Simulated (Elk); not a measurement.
Single-point calculation of WN2 (part 1 of 2)

WN2 (R-3m, 3 atoms in the cell), computed with DFT, LDA (Perdew-Wang), all-electron APW+lo, speed of light scaled, Dirac cores, scalar-relativistic bands with second-variational spin-orbit coupling (Elk 11.2.3 (patched build)).

The structure derives from an entry of the Crystallography Open Database. The run did not end well. It belongs to a series of runs on one base structure; here: speed of light scaled by 2.

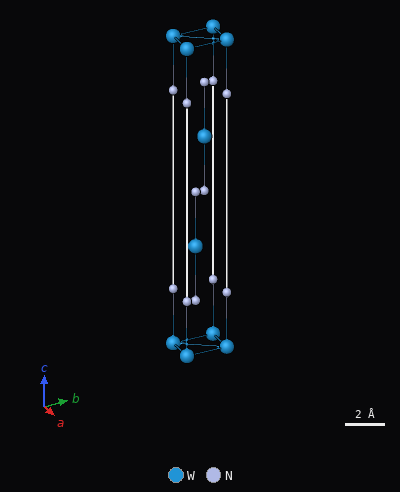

Figure 1. The input geometry (ball-and-stick view of the cell 3 times as large as that of the calculation, set on its symmetry axes, seen slightly off an axis). An atom can appear more than once, as a periodic image.

What the run reported

- outcome: stopped at the time limit
- space group (tolerance 0.01 Å): R-3m (166)
- hardware: 1 thread of Intel Xeon (Granite Rapids), 32 GiB of memory available, shared host
- wall time: 9.7 min
- peak memory: 0.24 GiB

The run was cut off by its time limit, so the output is incomplete.

Input (elk.in)
```
tasks
  0
  21
  115
  110

xctype
  3

rgkmax
  7.5

gmaxvr
  14.0

lmaxapw
  8

lmaxo
  6

lmaxi
  3

nrmtscf
  1.5

nempty
  12

epspot
  1e-06

epsengy
  1e-05

maxscl
  120

lradstp
  4

swidth
  0.002

solscf
  2

tforce
  .false.

spinorb
  .true.

sppath
  './'

avec
  2.73065425008 1.57654396639 10.33050281468
  -2.73065425008 1.57654396639 10.33050281468
  0.00000000000 -3.15308793278 10.33050281468

atoms
  2
  'W.in'
  1
  0.000000000000 0.000000000000 0.000000000000   0.000 0.000 0.000
  'N.in'
  2
  0.177000000000 0.177000000000 0.177000000000   0.000 0.000 0.000
  0.823000000000 0.823000000000 0.823000000000   0.000 0.000 0.000

ngridk
  13 13 13

plot1d
  9 40
  0.0000000000 0.0000000000 0.0000000000
  0.5000000000 0.5000000000 0.5000000000
  0.8178066751 0.1821933249 0.5000000000
  0.5000000000 -0.1821933249 0.1821933249
  0.5000000000 0.0000000000 -0.0000000000
  0.0000000000 0.0000000000 0.0000000000
  0.3410966624 -0.3410966624 0.0000000000
  0.6589033375 0.0000000000 0.3410966625
  0.5000000000 0.0000000000 0.5000000000
```

Species file W.in
```
 'W'                                        : spsymb
 'tungsten'                                 : spname
  -74.0000                                  : spzn
   335119.8193                              : spmass
  0.232495E-06    2.3700    42.8814    700    : rminsp, rmt, rmaxsp, nrmt
  22                                        : nstsp
   1   0   1   2.00000  T                   : nsp, lsp, ksp, occsp, spcore
   2   0   1   2.00000  T
   2   1   1   2.00000  T
   2   1   2   4.00000  T
   3   0   1   2.00000  T
   3   1   1   2.00000  T
   3   1   2   4.00000  T
   3   2   2   4.00000  T
   3   2   3   6.00000  T
   4   0   1   2.00000  T
   4   1   1   2.00000  T
   4   1   2   4.00000  T
   4   2   2   4.00000  T
   4   2   3   6.00000  T
   4   3   3   6.00000  F
   4   3   4   8.00000  F
   5   0   1   2.00000  F
   5   1   1   2.00000  F
   5   1   2   4.00000  F
   5   2   2   3.00000  F
   5   2   3   1.00000  F
   6   0   1   2.00000  F
   1                                        : apword
    0.1500   0  F                           : apwe0, apwdm, apwve
   0                                        : nlx
   8                                        : nlorb
   0   2                                    : lorbl, lorbord
    0.1500   0  F                           : lorbe0, lorbdm, lorbve
    0.1500   1  F
   1   2                                    : lorbl, lorbord
    0.1500   0  F                           : lorbe0, lorbdm, lorbve
    0.1500   1  F
   2   2                                    : lorbl, lorbord
    0.1500   0  F                           : lorbe0, lorbdm, lorbve
    0.1500   1  F
   3   2                                    : lorbl, lorbord
    0.1500   0  F                           : lorbe0, lorbdm, lorbve
    0.1500   1  F
   3   2                                    : lorbl, lorbord
    0.1500   0  F                           : lorbe0, lorbdm, lorbve
   -1.1774   0  T
   0   2                                    : lorbl, lorbord
    0.1500   0  F                           : lorbe0, lorbdm, lorbve
   -2.8962   0  T
   1   2                                    : lorbl, lorbord
    0.1500   0  F                           : lorbe0, lorbdm, lorbve
   -1.4828   0  T
   2   2                                    : lorbl, lorbord
    0.1500   0  F                           : lorbe0, lorbdm, lorbve
   -0.1560   0  T
```

Species file N.in
```
 'N'                                        : spsymb
 'nitrogen'                                 : spname
  -7.00000                                  : spzn
   25532.65216                              : spmass
  0.755929E-06    1.5200    34.9411    300    : rminsp, rmt, rmaxsp, nrmt
   4                                        : nstsp
   1   0   1   2.00000  T                   : nsp, lsp, ksp, occsp, spcore
   2   0   1   2.00000  F
   2   1   1   1.00000  F
   2   1   2   2.00000  F
   1                                        : apword
    0.1500   0  F                           : apwe0, apwdm, apwve
   0                                        : nlx
   3                                        : nlorb
   0   2                                    : lorbl, lorbord
    0.1500   0  F                           : lorbe0, lorbdm, lorbve
    0.1500   1  F
   1   2                                    : lorbl, lorbord
    0.1500   0  F                           : lorbe0, lorbdm, lorbve
    0.1500   1  F
   0   2                                    : lorbl, lorbord
    0.1500   0  F                           : lorbe0, lorbdm, lorbve
   -0.6770   0  T
```

Run as:
```bash
OMP_NUM_THREADS=1 elk
```

INFO.OUT (set-up, first and last loops)
```
┌─────────────────────────┐
│ Elk code version 11.2.3 │
└─────────────────────────┘

All units are atomic (Hartree, Bohr, etc.)

┌─────────────────────────────────────────────────┐
│ Ground-state run starting from atomic densities │
└─────────────────────────────────────────────────┘

Lattice vectors :
   2.730654250       1.576543966       10.33050281
  -2.730654250       1.576543966       10.33050281
   0.000000000      -3.153087933       10.33050281

Reciprocal lattice vectors :
   1.150490822      0.6642361859      0.2027389315
  -1.150490822      0.6642361859      0.2027389315
 -0.3043211185E-16  -1.328472372      0.2027389315

Unit cell volume      :    266.8366697
Brillouin zone volume :   0.9295956727

Muffin-tin inner radius fraction :   0.1000000000E-01

Nuclei treated as point charges

Species : 1 (W)
 parameters loaded from : W.in
 name : tungsten
 nuclear charge    :   -74.00000000
 electronic charge :    74.00000000
 atomic mass :    335119.8193
 muffin-tin radius :    2.370000000
 number of radial points in muffin-tin :   1049
 inner part over the whole radius :   0.9959383455E-02
 number on inner part of muffin-tin    :    757
 approximate nuclear radius :   0.1010025921E-03
 number of mesh points to nuclear radius :    411
 atomic positions (lattice), magnetic fields (Cartesian) :
  1 :   0.00000000  0.00000000  0.00000000    0.00000000  0.00000000  0.00000000

Species : 2 (N)
 parameters loaded from : N.in
 name : nitrogen
 nuclear charge    :   -7.000000000
 electronic charge :    7.000000000
 atomic mass :    25532.65216
 muffin-tin radius :    1.520000000
 number of radial points in muffin-tin :    449
 inner part over the whole radius :   0.9444319590E-02
 number on inner part of muffin-tin    :    309
 approximate nuclear radius :   0.4939692610E-04
 number of mesh points to nuclear radius :    139
 atomic positions (lattice), magnetic fields (Cartesian) :
  1 :   0.17700000  0.17700000  0.17700000    0.00000000  0.00000000  0.00000000
  2 :  -0.17700000 -0.17700000 -0.17700000    0.00000000  0.00000000  0.00000000

Total number of atoms per unit cell :    3
Total muffin-tin volume :    85.18185111
 ratio of muffin-tin to unit cell volume :   0.3192284300

Spin treatment :
 spin-polarised
 spin-orbit coupling
 global magnetic field (Cartesian) :    0.000000000       0.000000000       0.000000000
 non-collinear magnetisation

Number of Bravais lattice symmetries :   12
Number of crystal symmetries         :   12
Crystal has inversion symmetry
Real symmetric eigensolver will be used

k-point grid :     13    13    13
k-point offset :    0.000000000       0.000000000       0.000000000
k-point set is reduced with full crystal symmetry group
Total number of k-points :      231

Muffin-tin radius times maximum |G+k| :    7.500000000
 using average radius
Maximum |G+k| for APW functions       :    4.158964880
Maximum (1/2)|G+k|²                   :    8.648494436
Maximum |G| for potential and density :    14.00000000
Constant for pseudocharge density :    8
 order of it for each species :   15  15
 order of it for pair densities of each species (exact exchange by exxq0 0: 15) :   15   7
Radial integration step length :    4

G-vector grid sizes :     49    49    49
Number of G-vectors :    12335

Maximum angular momentum used for
 APW functions            :    8
 outer part of muffin-tin :    6
 inner part of muffin-tin :    3

Total nuclear charge    :   -88.00000000
Total core charge       :    50.00000000
Total valence charge    :    38.00000000
Total excess charge     :    0.000000000
Total electronic charge :    88.00000000

Effective Wigner radius, rₛ :   0.8978933258

Number of empty states         :     36
Total number of valence states :    112
Total number of core states    :     50

Third-order local-orbitals added for an l without core states : T
Total number of local-orbitals :     55

Exchange-correlation functional :      3     0     0
 Perdew-Wang/Ceperley-Alder, Phys. Rev. B 45, 13244 (1992)
 gradient requirement :    0
 local density approximation (LDA)

Smearing type :    3
 Fermi-Dirac
Smearing width :   0.2000000000E-02
Effective electronic temperature (K) :    631.5500496

Mixing type :    3
 Broyden mixing, J. Phys. A: Math. Gen. 17, L317 (1984)

Kohn-Sham potential initialised from atomic data

┌──────────────────────────────┐
│ Self-consistent loop started │
└──────────────────────────────┘

┌─────────────────┐
│ Loop number : 1 │
└─────────────────┘

Energies :
 Fermi                       :     0.17943573872385
 sum of occupied eigenvalues :     -9418.3881538340
 electron kinetic            :      15977.891348737
 core electron kinetic       :      15309.114062500
 Coulomb                     :     -31249.448002051
 Coulomb potential           :     -24961.984599896
 nuclear-nuclear             :     -1191.7459282846
 electron-nuclear            :     -35172.046262618
 Hartree                     :      5114.3441888522
 Madelung                    :     -18768.455702103
 xc potential                :     -434.29490267447
 xc effective B-field        :    -0.21605965466356E-07
 external B-field            :      0.0000000000000
 exchange                    :     -306.76677074154
 correlation                 :     -8.5647455181736
 electron entropic           :    -0.80966127982134E-03
 total energy                :     -15586.888979235
 (external B-field energy excluded from total)

Density of states at Fermi energy :    60.79156431
 (states/Hartree/unit cell)

Estimated indirect band gap :   0.4224803694E-03
 from k-point 105 to k-point 165
Estimated direct band gap   :   0.7842362268E-02
 at k-point 60

Charges :
 core                        :    50.00000000
 valence                     :    38.00000000
 interstitial                :    5.834552324
 muffin-tins (core leakage)
  species : 1 (W)
   atom 1                    :    71.52967275     (  0.1747381845E-05)
  species : 2 (N)
   atom 1                    :    5.317887464     (  0.2918476893E-05)
   atom 2                    :    5.317887464     (  0.2918476893E-05)
 total in muffin-tins        :    82.16544768
 total calculated charge     :    87.99966626
 total charge                :    88.00000000
 error                       :   0.3337405563E-03

Moments :
 interstitial                :   0.8978337109E-22 -0.1063782709E-26 -0.2500361899E-26
 muffin-tins
  species : 1 (W)
   atom 1                    :   0.6018455496E-22  0.2686084516E-22 -0.9693739206E-22
  species : 2 (N)
   atom 1                    :  -0.1029663688E-20  0.1128065628E-20   0.000000000
   atom 2                    :  -0.1029663688E-20  0.1128065628E-20  0.1547631112E-37
 total in muffin-tins        :  -0.1999142821E-20  0.2282992100E-20 -0.9693739206E-22
 total moment                :  -0.1909359450E-20  0.2282991037E-20 -0.9693989242E-22
```
